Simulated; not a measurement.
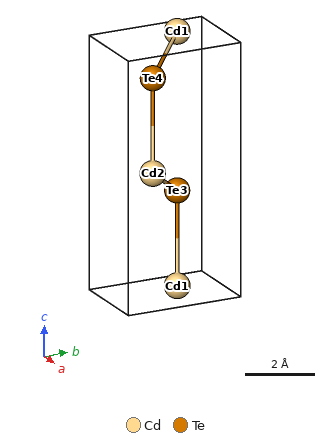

Fig. 1: The structure as given in the input (ball-and-stick view of the cell of the calculation, seen slightly off an axis; atoms are numbered from 1 in the order of the input).

# Two runs on CdTe

System: CdTe (P6₃mc, 4 atoms in the cell).
Method of the first run: DFT, PBE, plane waves, PAW, no spin polarisation.

The structure comes from a database or a generator, so it may or may not be a known phase. Text and figures count atoms from 1; the logs count them from 0 in places.

## Input, the first run
```yaml
crystal:
  lattice:
    - [4.5812617582, 0.0, 0.0]
    - [-2.2906308791, 3.967489064, 0.0]
    - [0.0, 0.0, 7.5090082953]
  atoms:
    - { symbol: Cd, position: [0.3333333333, 0.6666666667, 0.0002204655] }
    - { symbol: Cd, position: [0.6666666667, 0.3333333333, 0.5002204655] }
    - { symbol: Te, position: [0.3333333333, 0.6666666667, 0.3747795245] }
    - { symbol: Te, position: [0.6666666667, 0.3333333333, 0.8747795245] }
basis:
  ecutwfc: 420
  xc_grid: 3
kpoints:
  mp_grid: { grid: [6, 6, 4] }
hamiltonian:
  xc: pbe
scf:
  occupations: { method: gaussian, width: 0.02 }
output:
  forces: true
  eigenvalues: true
  stress: true
```

Launched with:
```bash
dft run input.yaml --threads 1 --pin off --max-ram 2560MiB --backend cpu --events-out ev --progress --plain --runs-dir out
```

Hardware: 1 thread of Intel Xeon @ 2.50GHz (Skylake/Cascade Lake), 189 GiB of memory available, shared host.

## Output, shortened to warnings, some set-up lines, iterations and results (the first run)
```
Basis set: ecut = 420 eV, 2683 PW (Γ), exchange–correlation on 96×96×162 points (27 copies of the dense FFT grid, shifted against one another)
Symmetry: 12 space group operations
k-points: 21 of 144 (time reversal used)
Initial density: superposition of atomic densities (neutral atoms: chi_scale 0, normalization atom), corrected by the library's trained network
[...]
SCF iter   1: F=—  HF=-30470.596311 eV  |F-HF|=—  |Δ(HF+E_count)|=         —  Δρ=1.30e-3  dr2=5.57e-3  ethr=1.77e-3  ⟨swp⟩=7.7  Hψ=3806  notcnv=0  defer=2
SCF iter   2: F=—  HF=-30470.595805 eV  |F-HF|=—  |Δ(HF+E_count)|=   5.06e-4  Δρ=7.83e-4  dr2=1.88e-3  ethr=7.73e-6  ⟨swp⟩=2.2  Hψ=1589  notcnv=0  defer=57
SCF iter   3: F=—  HF=-30470.595653 eV  |F-HF|=—  |Δ(HF+E_count)|=   1.52e-4  Δρ=4.07e-4  dr2=1.61e-4  ethr=2.61e-6  ⟨swp⟩=2.0  Hψ=1356  notcnv=0  defer=36
SCF iter   4: F=—  HF=-30470.595635 eV  |F-HF|=—  |Δ(HF+E_count)|=   1.83e-5  Δρ=1.21e-4  dr2=3.13e-5  ethr=2.23e-7  ⟨swp⟩=2.0  Hψ=1498  notcnv=0  defer=36
SCF iter   5: F=—  HF=-30470.595666 eV  |F-HF|=—  |Δ(HF+E_count)|=   3.11e-5  Δρ=4.70e-5  dr2=5.61e-6  ethr=4.35e-8  ⟨swp⟩=2.2  Hψ=1285  notcnv=0  defer=36
SCF iter   6: F=—  HF=-30470.595673 eV  |F-HF|=—  |Δ(HF+E_count)|=   6.70e-6  Δρ=1.26e-5  dr2=3.72e-7  ethr=7.79e-9  ⟨swp⟩=2.0  Hψ=1245  notcnv=0  defer=36
SCF iter   7: F=-30470.595673 eV  HF=-30470.595673 eV  |F-HF|=4.08e-8  |Δ(HF+E_count)|=   6.87e-7  Δρ=5.63e-6  dr2=5.09e-8  ethr=1.39e-10  ⟨swp⟩=9.8  Hψ=4079  notcnv=0
SCF 1 converged in 7 iterations: F = -30470.595673 eV  dr2 = 5.09e-8
SCF converged after 7 iterations
Free energy (F): -30470.595673 eV
Harris-Foulkes:  -30470.595673 eV  (|F-HF|=4.08e-8)
Internal energy: -30470.595673 eV  (E = F + TS)
E sigma→0 (E₀):  -30470.595673 eV
Fermi energy:    7.843474 eV
--- Per-component energies (eV) ---
  E_band       = -1581.816304
  E_kinetic    = 1371.484464
  E_local      = -10872.545830  (includes V_loc(G=0)·N_el)
  E_nonlocal   = -553.501137
  E_hartree    = 5482.889276
  E_xc         = -602.306613
  E_vxc        = -651.899901  (∫ρ·V_xc dr)
  E_paw        = -17491.787013  (= ΣΔE_a)
  E_vpaw       = -1841.139422  (= ΣTr[D̂ρ^β])
  E_aug_tail   = -0.000296  (compensation charges beyond the density's cutoff)
  E_ewald      = -7804.828525
  E_smearing   = -0.000000  (= −TS)
  E_closure    = 0.000000  (closes the sum)
  Σ components = -30470.595673   (vs F -30470.595673, Δ=0.00e0)
--- Forces (eV/Å), atoms counted from 1 ---
  atom   1  Cd    -0.00000000     0.00000000     0.00790024
  atom   2  Cd    -0.00000000    -0.00000000     0.00790024
  atom   3  Te     0.00000000     0.00000000    -0.00790260
  atom   4  Te     0.00000000    -0.00000000    -0.00790260
  max |Σ_I F_I| component: 4.71e-6 eV/Å
--- Stress (GPa, compression-positive) ---
        2.468510      -0.000000       0.000000
       -0.000000       2.468510       0.000000
        0.000000      -0.000000       2.486906
  P = ⅓ Tr σ = 2.4746 GPa (24.746 kbar)
```

For the second run the input was changed thus:
```diff
-    - [4.5812617582, 0.0, 0.0]
-    - [-2.2906308791, 3.967489064, 0.0]
-    - [0.0, 0.0, 7.5090082953]
+    - [4.7230393474, 0.0, 0.0]
+    - [-2.3615196737, 4.0902720579, 0.0]
+    - [0.0, 0.0, 7.7413916756]
-  xc_grid: 3
+  n_extra_bands: 4
```

What does this change do to the results?

With the same functional and potentials, the second run lies 12.2 meV per atom lower (other lines of the input change too). The gap on the mesh goes from 0.80 to 0.52 eV. The pressure goes from 2.47 to −0.98 GPa. The volume per atom goes from 34.12 to 37.39 Å³. The number of SCF iterations is the same. The plane waves at Γ go from 2683 to 2875.

## Output, shortened to warnings, some set-up lines, iterations and results (the second run)
```
Basis set: ecut = 420 eV, 2875 PW (Γ), exchange–correlation on 64×64×108 points (8 copies of the dense FFT grid, shifted against one another)
Symmetry: 12 space group operations
k-points: 21 of 144 (time reversal used)
Initial density: superposition of atomic densities (neutral atoms: chi_scale 0, normalization atom), corrected by the library's trained network
[...]
SCF iter   1: F=—  HF=-30470.644944 eV  |F-HF|=—  |Δ(HF+E_count)|=         —  Δρ=1.33e-3  dr2=6.82e-3  ethr=1.77e-3  ⟨swp⟩=7.2  Hψ=3164  notcnv=0
SCF iter   2: F=—  HF=-30470.644459 eV  |F-HF|=—  |Δ(HF+E_count)|=   4.86e-4  Δρ=7.49e-4  dr2=1.92e-3  ethr=9.48e-6  ⟨swp⟩=2.1  Hψ=1473  notcnv=0
SCF iter   3: F=—  HF=-30470.644307 eV  |F-HF|=—  |Δ(HF+E_count)|=   1.52e-4  Δρ=3.21e-4  dr2=1.18e-4  ethr=2.67e-6  ⟨swp⟩=2.1  Hψ=1304  notcnv=0
SCF iter   4: F=—  HF=-30470.644327 eV  |F-HF|=—  |Δ(HF+E_count)|=   1.98e-5  Δρ=9.59e-5  dr2=2.56e-5  ethr=1.63e-7  ⟨swp⟩=2.0  Hψ=1506  notcnv=0
SCF iter   5: F=—  HF=-30470.644371 eV  |F-HF|=—  |Δ(HF+E_count)|=   4.42e-5  Δρ=3.24e-5  dr2=3.64e-6  ethr=3.55e-8  ⟨swp⟩=2.0  Hψ=1182  notcnv=0
SCF iter   6: F=—  HF=-30470.644377 eV  |F-HF|=—  |Δ(HF+E_count)|=   5.69e-6  Δρ=1.02e-5  dr2=2.46e-7  ethr=5.05e-9  ⟨swp⟩=2.0  Hψ=1218  notcnv=0
SCF iter   7: F=-30470.644377 eV  HF=-30470.644377 eV  |F-HF|=3.78e-8  |Δ(HF+E_count)|=   5.45e-7  Δρ=4.32e-6  dr2=3.22e-8  ethr=1.39e-10  ⟨swp⟩=6.8  Hψ=3331  notcnv=0
SCF 1 converged in 7 iterations: F = -30470.644377 eV  dr2 = 3.22e-8
SCF converged after 7 iterations
Free energy (F): -30470.644377 eV
Harris-Foulkes:  -30470.644377 eV  (|F-HF|=3.78e-8)
Internal energy: -30470.644377 eV  (E = F + TS)
E sigma→0 (E₀):  -30470.644377 eV
Fermi energy:    6.478621 eV
--- Per-component energies (eV) ---
  E_band       = -1654.344496
  E_kinetic    = 1368.075436
  E_local      = -11266.703925  (includes V_loc(G=0)·N_el)
  E_nonlocal   = -553.394786
  E_hartree    = 5644.485574
  E_xc         = -600.250744
  E_vxc        = -649.049681  (∫ρ·V_xc dr)
  E_paw        = -17492.314714  (= ΣΔE_a)
  E_vpaw       = -1842.249755  (= ΣTr[D̂ρ^β])
  E_aug_tail   = -0.000341  (compensation charges beyond the density's cutoff)
  E_ewald      = -7570.540879
  E_smearing   = -0.000000  (= −TS)
  E_closure    = -0.000000  (closes the sum)
  Σ components = -30470.644377   (vs F -30470.644377, Δ=0.00e0)
--- Forces (eV/Å), atoms counted from 1 ---
  atom   1  Cd    -0.00000000    -0.00000000    -0.00347323
  atom   2  Cd    -0.00000000     0.00000000    -0.00347323
  atom   3  Te     0.00000000    -0.00000000     0.00346630
  atom   4  Te     0.00000000     0.00000000     0.00346630
  max |Σ_I F_I| component: 1.39e-5 eV/Å
--- Stress (GPa, compression-positive) ---
       -0.980740      -0.000000      -0.000000
       -0.000000      -0.980740      -0.000000
       -0.000000      -0.000000      -0.989545
  P = ⅓ Tr σ = -0.9837 GPa (-9.837 kbar)
```

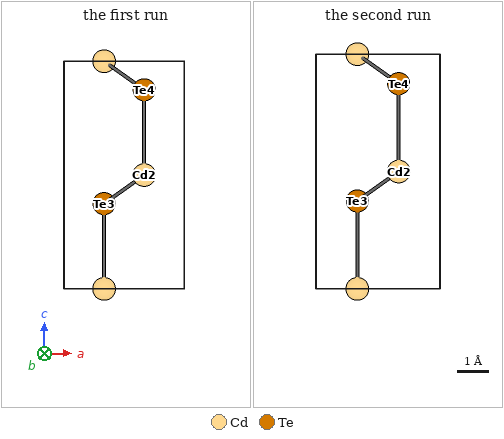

Fig. 2: The two input geometries at one scale (ball-and-stick view of the cell of the calculation, along the b axis). No atom moves by more than 0.005 Å relative to the cell. The drawn cell changes as follows: a = b 4.581 → 4.723 Å (+3.1 %), c 7.509 → 7.741 Å (+3.1 %); the volume changes by +9.6 %. Among the contacts that change: Cd–Te 2.813 → 2.900 Å.

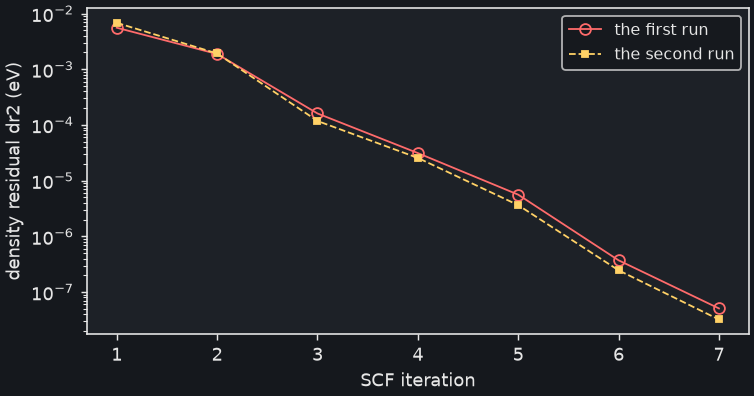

Fig. 3: Convergence of the two runs: density residual dr2 against the SCF iteration. The first run takes 7 iterations in all, and the second run takes 7.

## The two runs side by side

| quantity | the first run | the second run |
| --- | --- | --- |
| outcome | converged | converged |
| free energy per atom (eV) | −7617.6489 | −7617.6611 |
| gap on the mesh (eV) | 0.80 | 0.52 |
| pressure (GPa) | 2.47 | −0.98 |
| volume per atom (Å³) | 34.12 | 37.39 |
| largest force (eV/Å) | 0.008 | 0.003 |
| SCF iterations | 7 | 7 |
| irreducible k-points | 21 | 21 |
| plane waves at Γ | 2683 | 2875 |
| wall time (shared host) | 17 s | 16 s |
